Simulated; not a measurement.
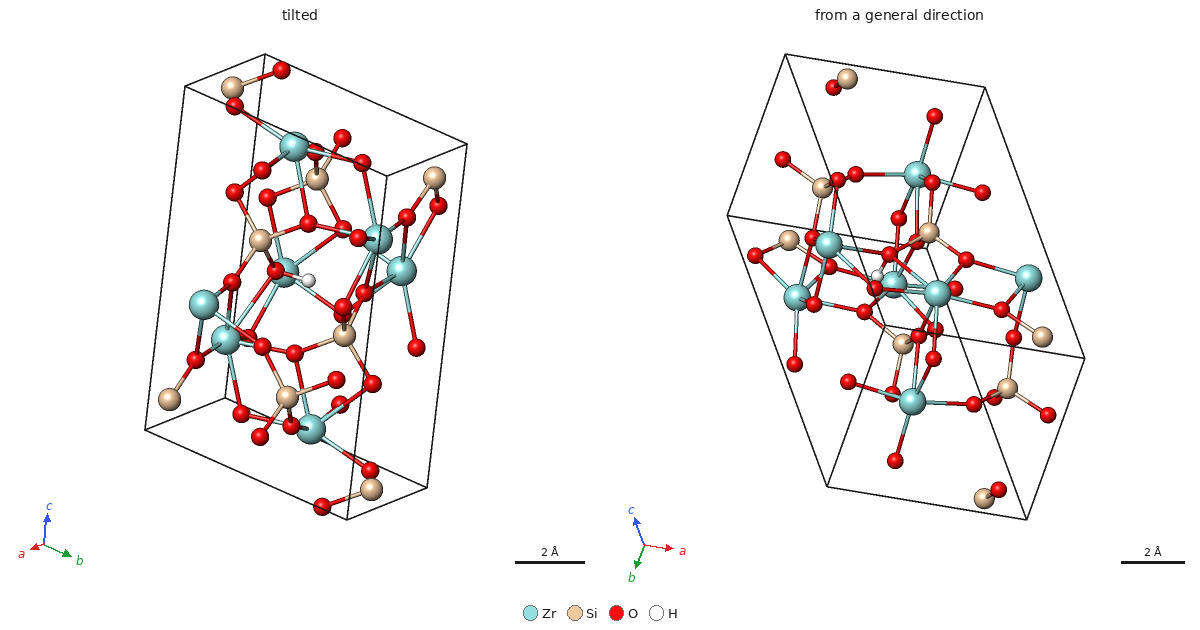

A ball-and-stick rendering, viewed slightly off an axis and from a general direction. Lines trace the edges of the supercell. The host is ZrSiO4, in a cell of 36 sites, and the cell carries a charge of +1.

Describe the defect.

An interstitial hydrogen atom. It is bonded to one O at about 1.0 Å. Some metal-metal contacts may not be counted.

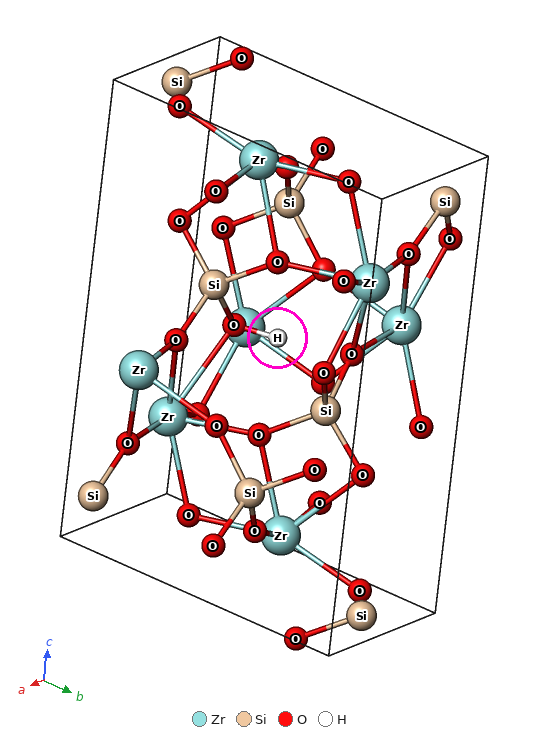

The same cell with a ring at the defect's site.

The atoms were relaxed in the host's cell with DFT PBE, scalar-relativistic, plane waves, PAW.

The PBE relaxation behind this (37 atoms in its input) took 75 s of wall time on 8 threads of Arm Neoverse V1, with a peak memory of 2.4 GiB. The machine was shared, so the time is rough. The program was a development build.
